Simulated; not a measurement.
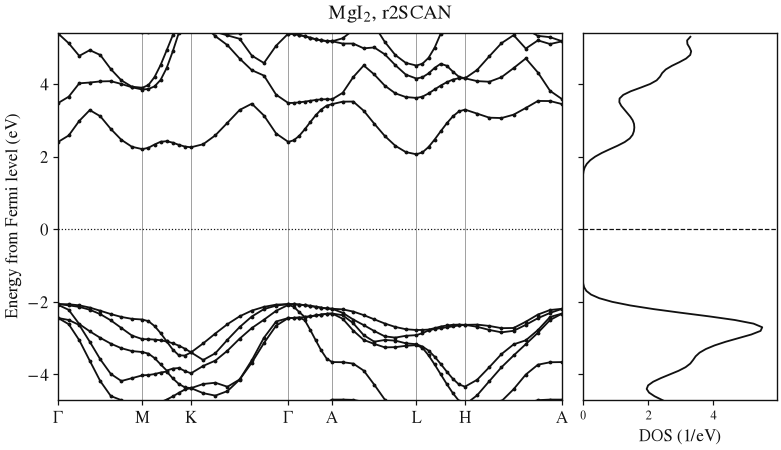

Band structure and density of states. Energies are counted from the Fermi level. The path runs straight from each named point to the next. The DOS curve is built from the levels of the k mesh with Gaussians 0.55 eV wide, which also blur the band edges; ripples of that width can come from the mesh.

System: CdI2-type MgI₂, space group P-3m1 (No. 164), 3 atoms in the cell.

Space group P-3m1 (No. 164). a = 4.140 Å, b = 4.140 Å, c = 6.880 Å, α = 90.00°, β = 90.00°, γ = 120.00°
| atom | site | symmetry | x | y | z |
| --- | --- | --- | --- | --- | --- |
| I | 2d | 3m. | 0.6667 | 0.3333 | 0.7500 |
| Mg | 1a | -3m. | 0.0000 | 0.0000 | 0.0000 |

Level of theory: r2SCAN, all-electron LAPW, no spin polarisation, no spin-orbit coupling, 8×8×4 k mesh, Fermi-Dirac smearing of 0.05 eV.

### Read off the fundamental gap and say whether it is direct.

An insulator. The gap along this path is 4.13 eV and indirect, from the valence-band top at Γ to the conduction-band bottom at L; the smallest direct gap is 4.47 eV, at Γ.

### Where is the tallest peak of the filled states in the window?

Within the window shown, the tallest peak of the filled states lies 0.6 eV under the valence-band top, at about 5.5 states per eV and cell.

The cell's inner coordinates are idealised or old. Spin-orbit coupling is left out, which matters for I. LDA, GGA and most meta-GGA functionals understate gaps.

The r2SCAN band structure behind this (3 atoms in its input) took 32 s of wall time on 2 threads of Intel Xeon at 2.5 GHz (Skylake/Cascade Lake). Command: `dft run input.yaml --threads 2 --pin off --max-ram 8192MiB --backend cpu --events-out ev --progress --plain --runs-dir out`. The host was shared, and the program was a development build.
